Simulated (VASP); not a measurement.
ScF₃ (space group Pm-3m, No. 221). Coordinates: the geometry relaxed with VASP 6.6.1, VASP Kohn-Sham DFT of a periodic cell, PBE, VASP PAW PBE potentials, recommended.

```cif
data_structure
_symmetry_space_group_name_H-M 'Pm-3m'
_symmetry_Int_Tables_number 221
_cell_length_a 4.0691
_cell_length_b 4.0691
_cell_length_c 4.0691
_cell_angle_alpha 90.000
_cell_angle_beta 90.000
_cell_angle_gamma 90.000
_cell_volume 67.37
loop_
_atom_site_label
_atom_site_type_symbol
_atom_site_symmetry_multiplicity
_atom_site_Wyckoff_symbol
_atom_site_fract_x
_atom_site_fract_y
_atom_site_fract_z
_atom_site_occupancy
Sc1 Sc 1 a 0.00000 0.00000 0.00000 1
F1 F 3 d 0.00000 0.00000 0.50000 1
```

Describe how the polyhedra about Sc are linked (bonds: F–Sc below 2.3 Å).

Sc: ScF6 octahedron, sharing corners with six neighbours.

They form a three-dimensional framework of corner-sharing octahedra.

Centre to centre across a shared corner: 4.07 Å.

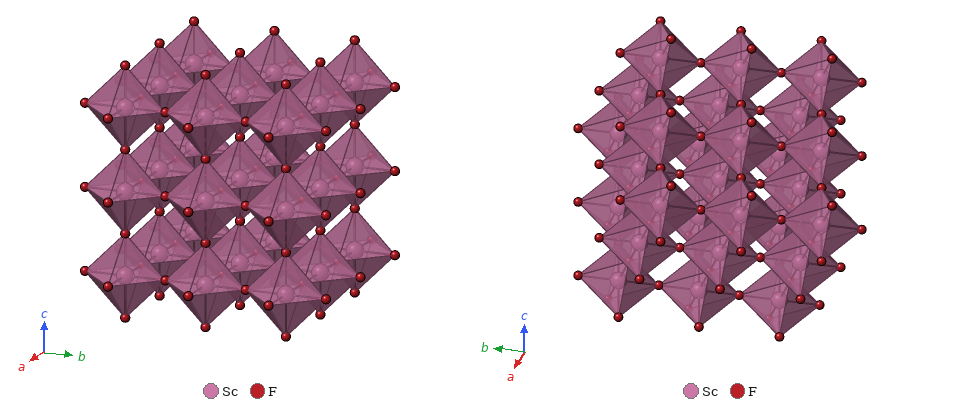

Polyhedra are drawn about Sc (bonds: F–Sc below 2.3 Å); other atoms are plain spheres. Two views of the same piece.

The PBE cell relaxation behind this (4 atoms in its input) took 78 s of wall time on one MPI rank of Intel Xeon Platinum 8488C (Sapphire Rapids). Launch command: `mpirun -np 1 vasp_std > vasp.out`. The host was shared, so the time is rough.
